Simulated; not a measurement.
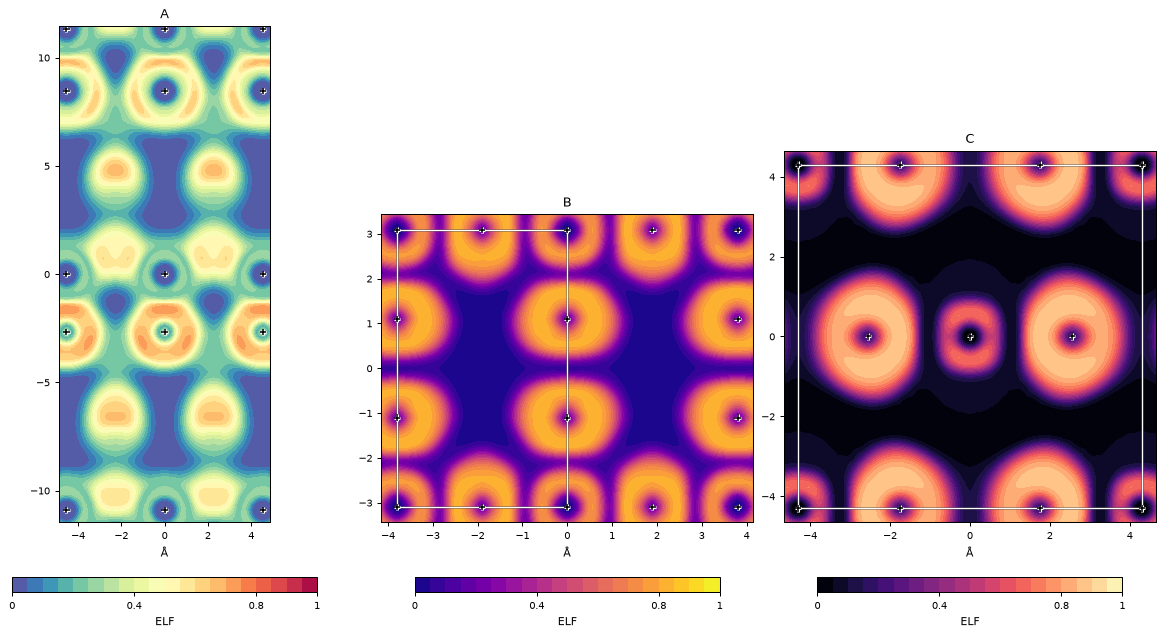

The ELF of 3 systems, each on a plane through atoms (crosses mark nuclei in the plane).

Method: DFT PBE, scalar-relativistic, plane waves, PAW.

System 1: Ta2O5, the (100) plane of the conventional cell. Space group Pmmm; changed on purpose from its base cell (volume × 0.91, shape and atoms relaxed); computed pressure about 23 GPa in this cell.

```
CELL_PARAMETERS angstrom
3.62879 0.00000 0.00000
0.00000 3.79848 0.00000
0.00000 0.00000 6.17824
ATOMIC_POSITIONS crystal
Ta 0.50000 0.00000 0.50000
Ta 0.00000 0.00000 0.00000
O 0.00000 0.00000 0.32215
O 0.00000 0.00000 0.67785
O 0.50000 0.50000 0.50000
O 0.50000 0.00000 0.00000
O 0.00000 0.50000 0.00000
```

System 2: In2SbAs, the (100) plane of the conventional cell. Space group R3m; a cell that goes back to a database of computed crystals (as listed there, or changed since), not necessarily the ambient phase.

```
In Sb As
1.0
     4.53590    0.00000    0.00000
    -2.26795    3.92821    0.00000
     0.00000    0.00000   22.23920
In Sb As
6 3 3
Direct
  0.66667 0.33333 0.32848
  0.33333 0.66667 0.66181
  0.00000 0.00000 0.99514
  0.33333 0.66667 0.17127
  0.00000 0.00000 0.50460
  0.66667 0.33333 0.83793
  0.33333 0.66667 0.04218
  0.00000 0.00000 0.37552
  0.66667 0.33333 0.70885
  0.66667 0.33333 0.20807
  0.33333 0.66667 0.54141
  0.00000 0.00000 0.87474
```

System 3: TiCl2, the (001) plane of the cell of the magnetic structure. Space group P4₂/mnm; started from the rutile prototype, which need not be the ambient phase; spin-polarised.

Which map belongs to which system?

Panel A is system 2, In2SbAs: the plane holds In, Sb and As. In–As (2.68 Å): the ELF peaks at about 0.75 between the atoms. Panel B is system 1, Ta2O5: the plane holds Ta and O. Ta–O (1.90 Å): the ELF peaks at about 0.85 in the valence shell of O, 0.5 Å from its nucleus, and drops to about 0.25 between the two atoms; no shared electron pair shows on this line. Panel C is system 3, TiCl2: the plane holds Ti and Cl. Ti–Cl (2.55 Å): the ELF peaks at about 0.90 in the valence shell of Cl, 0.8 Å from its nucleus, and is about 0.30 at the midpoint: no shared electron pair shows on this line.

Wall-clock times: PBE fixed-volume relaxation (7 atoms), 70 s on 2 threads of Arm Neoverse V2; PBE cell relaxation (6 atoms), 5.3 min on one thread of Arm Neoverse V1; PBE single point (4 atoms), 8.4 min on one thread of Arm Neoverse V1. Launch command of the longest: `dft run input.yaml --threads 1 --pin off --max-ram 2560MiB --backend cpu --events-out ev --progress --plain --runs-dir out`. The times give a sense of scale, and aren't a controlled comparison. The hosts were shared, so the times are rough. The program was a development build.
